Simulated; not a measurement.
Run report: SiO$_{2}$, single-point calculation

System: SiO$_{2}$ (I-42d, 12 atoms in the cell).
Method: DFT LDA, scalar-relativistic, plane waves, PAW, no spin polarisation.

The structure derives from a Materials Project entry. It belongs to a series of runs on one base structure; here: the same crystal in its conventional cell.

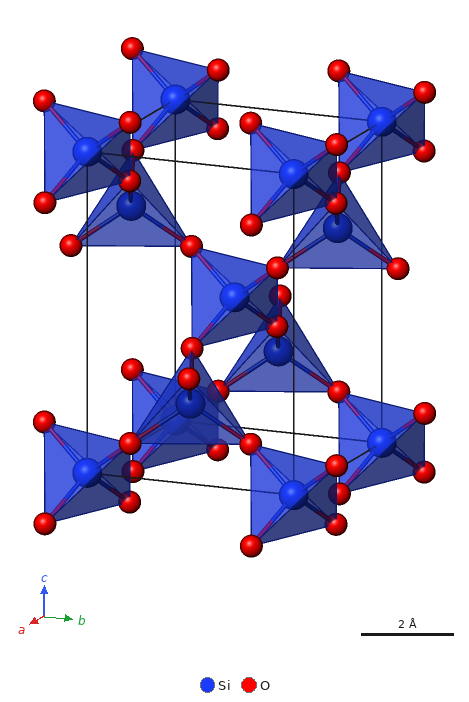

The input geometry (polyhedral view of the cell of the calculation, seen slightly off an axis; polyhedra are completed across the faces of the cell).

## Summary

| quantity | value |
| --- | --- |
| outcome | converged |
| space group (tolerance 0.01 Å) | I-42d (122) |
| electrons treated | 64 |
| free energy | −6890.7474 eV |
| Fermi energy | 3.427 eV |
| gap on the k-point mesh | 5.76 eV |
| pressure | 0.00 GPa |
| largest force (length of the vector) | 0.002 eV/Å |
| hardware | 1 thread of Oxide Virtual Turin-like (Zen 5), 32 GiB of memory available, shared host |
| wall time | 23 s |
| peak memory | 0.47 GiB |

## Input file
```yaml
crystal:
  lattice:
    - [4.9288870751, 0.0, 0.0]
    - [0.0, 4.9288870751, 0.0]
    - [0.0, 0.0, 7.2888059817]
  atoms:
    - { symbol: Si, position: [0.0, 0.0, 0.0] }
    - { symbol: Si, position: [0.0, 0.5, 0.25] }
    - { symbol: Si, position: [0.5, 0.5, 0.5] }
    - { symbol: Si, position: [0.5, 0.0, 0.75] }
    - { symbol: O, position: [0.0985467053, 0.25, 0.125] }
    - { symbol: O, position: [0.25, 0.5985467053, 0.375] }
    - { symbol: O, position: [0.75, 0.4014532947, 0.375] }
    - { symbol: O, position: [0.9014532947, 0.75, 0.125] }
    - { symbol: O, position: [0.5985467053, 0.75, 0.625] }
    - { symbol: O, position: [0.75, 0.0985467053, 0.875] }
    - { symbol: O, position: [0.25, 0.9014532947, 0.875] }
    - { symbol: O, position: [0.4014532947, 0.25, 0.625] }
basis:
  ecutwfc: 420
kpoints:
  mp_grid: { grid: [6, 6, 4] }
hamiltonian:
  xc: lda
scf:
  occupations: { method: gaussian, width: 0.02 }
output:
  forces: true
  stress: true
  eigenvalues: true
  write_density: true
  write_potential: true
  elf: true
  volumetric_format: npy
```

Launched with:
```bash
dft run input.yaml --threads 1 --pin off --max-ram 2560MiB --backend cpu --events-out ev --progress --plain --runs-dir out
```

## The program's output
```
Engine: dft, x86_64-unknown-linux-gnu
Pseudopotentials: kind: paw
Pseudopotential: Si, paw, valence charge 4, recommended cutoff 420 eV (normal), Si.paw
Pseudopotential: O, paw, valence charge 6, recommended cutoff 420 eV (normal), O.paw
Functional definition: SPW92
  exchange = slater_x
  correlation = pw_c
Crystal: 12 atoms, lattice volume = 177.074 Å³
Basis set: ecut = 420 eV, 3445 PW (Γ)
Bands: 44, of which v1, the nominal top of the filled ones, is band 32 counted from 1 (31 counted from 0)
Symmetry: 16 space group operations
Space group: I-42d (ITA 122), of the structure as read, at distance tolerance 5.6e-5 Å
k-points: 30 of 144 (time reversal used)
Non-local potential: Si, projectors of the file, l = 0: 2, l = 1: 2, l = 2: 2
Non-local potential: O, projectors of the file, l = 0: 2, l = 1: 2, l = 2: 1
PAW form: soft (Blöchl's): semilocal exchange-correlation on the pseudo side does not see the compensation charge
PAW frozen core: Si, regenerated for the run's functional, and the local potential with it (the file was generated under x = pbe(κ = 0.804, μ = 0.2195149727645171), c = pbe(β = 0.06672455060314922))
PAW frozen core: O, regenerated for the run's functional, and the local potential with it (the file was generated under x = pbe(κ = 0.804, μ = 0.2195149727645171), c = pbe(β = 0.06672455060314922))
PAW one-centre angular grid: Si, 110 points (default); XC on 64 Gauss nodes
PAW one-centre angular grid: O, 110 points (default); XC on 64 Gauss nodes
Initial density: superposition of atomic densities (neutral atoms: chi_scale 0, normalization atom), corrected by the library's trained network
Initial wavefunctions: pseudopotential atomic-orbital guess
Functional: x = slater, c = lda
SCF iter   1: F=—  HF=-6890.810344 eV  |F-HF|=—  |Δ(HF+E_count)|=         —  Δρ=1.17e-2  dr2=2.15e-1  ethr=1.77e-3  ⟨swp⟩=7.8  Hψ=6946  notcnv=0  defer=12
preconditioner: auto → Resta (q_TF=auto, 2.303 Å⁻¹)  ε∞=2.9  [insulator: Δε(μ)=5.603 eV  Ē_g=16.351 eV  σ=0.020 eV  W_gap=1.00  n_scr=36 (ndim 8)  ℏωp=22.3 eV  f_vac=0.248  D(μ)=0.00/eV (n_scr^D=0)  ε∞_Penn≈2.9]
SCF iter   2: F=—  HF=-6890.749535 eV  |F-HF|=—  |Δ(HF+E_count)|=   6.08e-2  Δρ=3.20e-3  dr2=5.78e-3  ethr=3.36e-4  ⟨swp⟩=2.5  Hψ=2495  notcnv=0  defer=156
SCF iter   3: F=—  HF=-6890.747942 eV  |F-HF|=—  |Δ(HF+E_count)|=   1.59e-3  Δρ=1.43e-3  dr2=1.97e-3  ethr=9.03e-6  ⟨swp⟩=2.8  Hψ=2165  notcnv=0  defer=156
SCF iter   4: F=—  HF=-6890.747384 eV  |F-HF|=—  |Δ(HF+E_count)|=   5.58e-4  Δρ=3.21e-4  dr2=1.49e-4  ethr=3.07e-6  ⟨swp⟩=1.0  Hψ=1164  notcnv=0  defer=156
SCF iter   5: F=—  HF=-6890.747371 eV  |F-HF|=—  |Δ(HF+E_count)|=   1.30e-5  Δρ=3.71e-5  dr2=3.00e-6  ethr=2.32e-7  ⟨swp⟩=2.0  Hψ=1768  notcnv=0  defer=156
SCF iter   6: F=—  HF=-6890.747380 eV  |F-HF|=—  |Δ(HF+E_count)|=   8.85e-6  Δρ=6.36e-6  dr2=6.41e-8  ethr=1.56e-10  ⟨swp⟩=14.9  Hψ=10659  notcnv=0
SCF iter   7: F=-6890.747380 eV  HF=-6890.747380 eV  |F-HF|=2.73e-9  |Δ(HF+E_count)|=   6.63e-8  Δρ=8.58e-7  dr2=1.01e-9  ethr=1.00e-10  ⟨swp⟩=6.1  Hψ=7787  notcnv=0
SCF 1 converged in 7 iterations: F = -6890.747380 eV  dr2 = 1.01e-9
  greatest PAW one-centre occupation: 0.858 electrons in one spin orbital (limit 2), on the O atom at site 10 (counted from 0), in its partial waves of l = 0
```

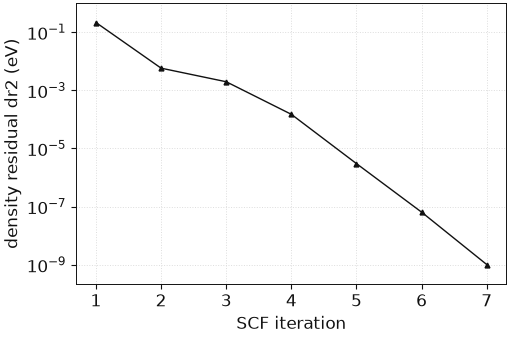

Convergence of the self-consistent field: density residual dr2 against the SCF iteration. The residual falls at every step.

```
SCF converged after 7 iterations
Free energy (F): -6890.747380 eV
Harris-Foulkes:  -6890.747380 eV  (|F-HF|=2.73e-9)
Internal energy: -6890.747380 eV  (E = F + TS)
E sigma→0 (E₀):  -6890.747380 eV
Fermi energy:    3.427115 eV
--- Per-component energies (eV) ---
  E_band       = -390.235494
  E_kinetic    = 1603.092432
  E_local      = -4668.311927  (includes V_loc(G=0)·N_el)
  E_nonlocal   = 502.612884
  E_hartree    = 1715.226261
  E_xc         = -803.054469
  E_vxc        = -939.737323  (∫ρ·V_xc dr)
  E_paw        = -3132.507100  (= ΣΔE_a)
  E_vpaw       = -318.365430  (= ΣTr[D̂ρ^β])
  E_aug_tail   = 0.021314  (compensation charges beyond the density's cutoff)
  E_ewald      = -2108.939469
  E_core_change = 1.112695  (= ΣΔE_core)
  E_smearing   = -0.000000  (= −TS)
  E_closure    = 0.000000  (closes the sum)
  Σ components = -6890.747380   (vs F -6890.747380, Δ=0.00e0)
--- Forces (eV/Å), atoms counted from 1 ---
  atom   1  Si    -0.00000000     0.00000000    -0.00000000
  atom   2  Si    -0.00000000    -0.00000000     0.00000000
  atom   3  Si    -0.00000000     0.00000000     0.00000000
  atom   4  Si    -0.00000000    -0.00000000     0.00000000
  atom   5  O      0.00229448     0.00000000     0.00000000
  atom   6  O      0.00000000     0.00229448     0.00000000
  atom   7  O      0.00000000    -0.00229448     0.00000000
  atom   8  O     -0.00229448     0.00000000     0.00000000
  atom   9  O      0.00229448     0.00000000     0.00000000
  atom  10  O      0.00000000     0.00229448     0.00000000
  atom  11  O      0.00000000    -0.00229448    -0.00000000
  atom  12  O     -0.00229448     0.00000000    -0.00000000
  max |Σ_I F_I| component: 1.15e-17 eV/Å
--- Stress (GPa, compression-positive) ---
        0.011944       0.000000       0.000000
        0.000000       0.011944      -0.000000
        0.000000      -0.000000      -0.036073
  P = ⅓ Tr σ = -0.0041 GPa (-0.041 kbar)
--- Band table (eV; the first three rows and the last of 30) ---
  k-point 0: bands = ["-18.4607", "-17.5026", "-17.5026", "-16.3142", "-16.3142", "-16.2761", "-16.2761", "-16.2139", "-8.7114", "-6.5312", "-6.5312", "-5.0264", "-5.0264", "-4.7512", "-4.4226", "-4.4226", "-2.0397", "-2.0090", "-2.0090", "-1.6034", "-1.5780", "-1.5780", "-1.0731", "-1.0731", "-1.0156", "-0.9506", "-0.9506", "-0.1554", "0.2333", "0.2333", "0.5477", "0.5477", "6.3065", "9.1832", "9.2808", "9.2808", "10.6114", "10.6114", "11.1171", "11.1171", "11.2267", "12.1710", "12.1710", "12.2765"]
  k-point 1: bands = ["-18.3947", "-17.8953", "-17.0652", "-16.3324", "-16.3087", "-16.3087", "-16.2817", "-16.2817", "-8.5284", "-7.3192", "-5.7924", "-4.9515", "-4.9515", "-4.8669", "-4.5285", "-4.5285", "-1.9612", "-1.9563", "-1.8795", "-1.6639", "-1.4736", "-1.4736", "-1.3577", "-1.1932", "-1.1208", "-1.1208", "-0.5756", "-0.1817", "0.2650", "0.2650", "0.4870", "0.4870", "6.6149", "8.4303", "9.2773", "9.6076", "10.6452", "10.6452", "10.9693", "10.9693", "11.2855", "11.8230", "12.3443", "12.4869"]
  k-point 2: bands = ["-18.2014", "-18.2014", "-16.6464", "-16.6464", "-16.2953", "-16.2953", "-16.2953", "-16.2953", "-8.0275", "-8.0275", "-5.2171", "-5.2171", "-4.7550", "-4.7550", "-4.7550", "-4.7550", "-1.8189", "-1.8189", "-1.7095", "-1.7095", "-1.5659", "-1.5659", "-1.2694", "-1.2694", "-1.2694", "-1.2694", "-0.3092", "-0.3092", "0.3609", "0.3609", "0.3609", "0.3609", "7.4155", "7.4155", "9.4925", "9.4925", "10.7618", "10.7618", "10.7618", "10.7618", "11.4863", "11.4863", "12.4530", "12.4530"]
  k-point 29: bands = ["-17.5106", "-17.5106", "-17.5106", "-17.5106", "-16.2933", "-16.2933", "-16.2933", "-16.2933", "-6.6991", "-6.6991", "-6.6991", "-6.6991", "-4.3943", "-4.3943", "-4.3943", "-4.3943", "-2.2697", "-2.2697", "-2.2697", "-2.2697", "-1.3244", "-1.3244", "-1.3244", "-1.3244", "-0.4729", "-0.4729", "-0.4729", "-0.4729", "0.1091", "0.1091", "0.1091", "0.1091", "9.8887", "9.8887", "9.8887", "9.8887", "9.9449", "9.9449", "9.9449", "9.9449", "11.7031", "11.7031", "11.7031", "11.7031"]
```

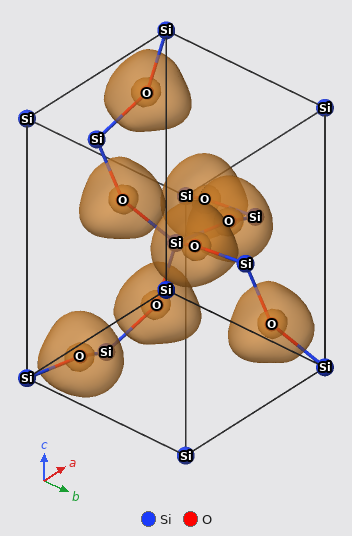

Isosurface of the ELF at 0.65 (orange), seen at an oblique angle. Core shells and regions of very low density are left out. Sticks mark near contacts. The outline is the cell set on symmetry axes. Values along some short contacts: Si–O (1.61 Å): the ELF peaks at about 0.85 between the atoms (a polar covalent bond). The plotted fields are those of the smooth pseudo-waves, so they aren't physical inside the PAW spheres.

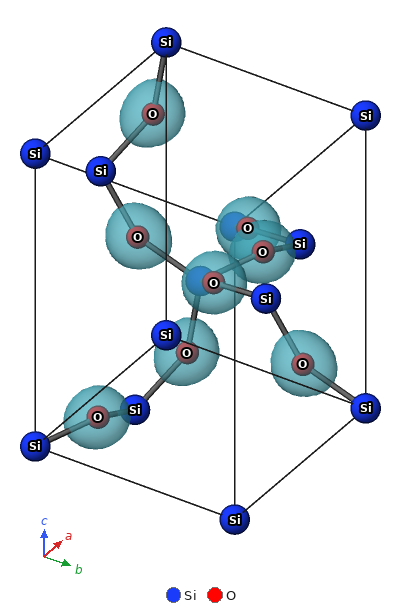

Isosurface of the valence electron density at 1.5 e/Å³ (cyan), seen at an oblique angle. Sticks mark near contacts. The outline is the cell set on symmetry axes. At this value the density breaks into separate islands; it holds about 50 % of the electrons treated as valence. It is pinched off along the Si–O (1.61 Å) contacts. On the grid the lowest density along these lines, outside the cores, is 1.1 e/Å³ (Si–O, 1.61 Å).
